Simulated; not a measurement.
Scan of the smearing width.
System: TiO (P-6m2, 2 atoms in the cell; far from its equilibrium volume).
Method: DFT PBEsol, scalar-relativistic, plane waves, PAW; cutoff 420 eV, 9×9×7 k-mesh, Gaussian smearing.
ΔE is the free energy less its value at the smallest setting, 0.01 eV.
Dashed lines or grey bands mark the tolerance: 1 meV/atom and 0.1 GPa.
Values: 0.4 eV, 0.2 eV, 0.1 eV, 0.05 eV and 0.01 eV.

Q: How do the results converge (to 1 meV/atom and 0.1 GPa)?

A: The free energy is within 1 meV/atom of the smallest setting's value from 0.2 eV down. It is off by −6.2 meV/atom at 0.4 eV. The pressure is within 0.1 GPa of the smallest setting's value from 0.2 eV down. It is −40.12 GPa at 0.4 eV and −40.39 GPa at 0.01 eV. The free energy falls with the width because it holds the −TS term of the fractional occupations.

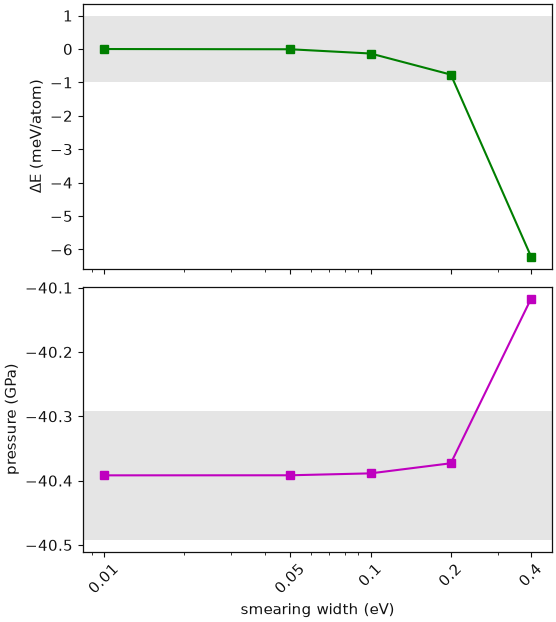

Timing: 5 timed runs behind this (PBEsol single point; inputs of 2 atoms) needed 1.5 to 1.8 s of wall time each (median 1.6 s), on one thread of Intel Xeon Platinum 8375C (Ice Lake). The hosts were shared with other jobs. The program was a development build.
